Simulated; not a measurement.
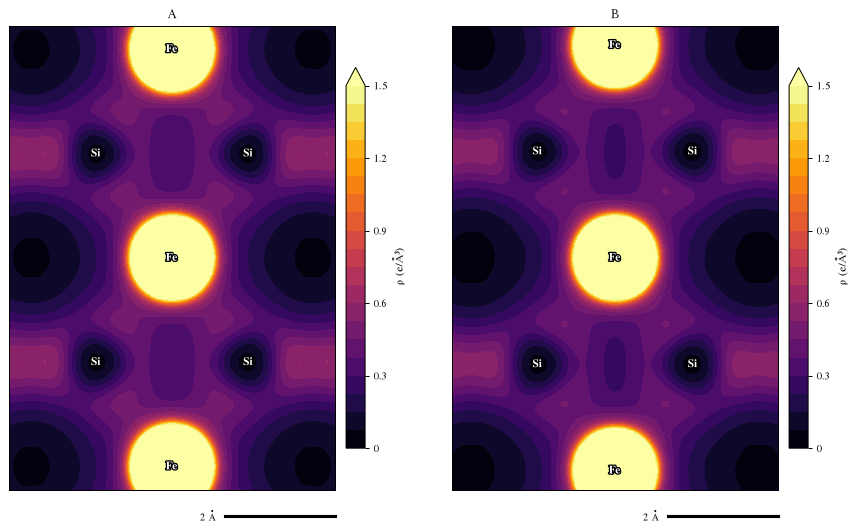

FeSi2. The valence charge density (pseudo) of two cells that differ in size, on the (110) plane of each (indices in the axes of the calculation cell), at one length scale and on one colour scale; one has 12.1 and the other 12.8 Å³ an atom.

The calculation used an electronic-structure code, Kohn-Sham DFT of a periodic cell, PBEsol, built-in PAW.

Which is the denser cell? Describe the effect of the change.

Answer. Panel A is the smaller cell, by 6 % in volume. From the larger cell to the smaller, the shortest Fe–Si contact goes from 2.38 to 2.33 Å, and the density at its midpoint from 0.44 to 0.48 e/Å³; the pressure goes from −9 to 2.6 GPa.

Time and hardware: of two timed runs behind this (PBEsol single point), the shorter needed 8.7 s of wall time and the longer 8.9 s, on 2 threads of AMD EPYC (Zen 3). Shared hosts; development build.
